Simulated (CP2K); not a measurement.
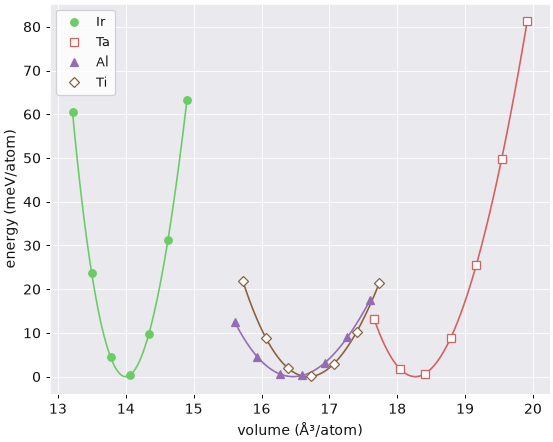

Calculation (CP2K 2026.2): DFT in Gaussian orbitals with a plane-wave density, no spin polarisation; energies at scaled volumes of the given cell, shape and fractions fixed, counted from the fit's minimum, third-order Birch-Murnaghan fit. Level: PBEsol.

occupations Fermi–Dirac; smearing width 0.05 eV; potentials GTH PBE with UZH TZVP basis; density cutoff 6123 eV.

Energy against volume, with one curve for each element, for Al, Ir, Ta and Ti (all in space group Fm-3m (No. 225)).

Settings that differ: Ir: k mesh 12×12×12; Ta: k mesh 11×11×11; Al: k mesh 11×11×11; Ti: k mesh 11×11×11.

The fitted equilibrium volumes, smallest first, are Ir 13.998, Al 16.467, Ti 16.688, Ta 18.267 Å³/atom. The fitted bulk moduli, smallest first, are Al 80.9, Ti 114.8, Ta 199.0, Ir 394.1 GPa.

Run times: 4 timed runs behind this (PBEsol equation of state) took 3.8 to 14 min of wall time each, on one thread of various AMD EPYC, Arm Neoverse and Intel Xeon processors. The hosts were shared, so the times are rough.
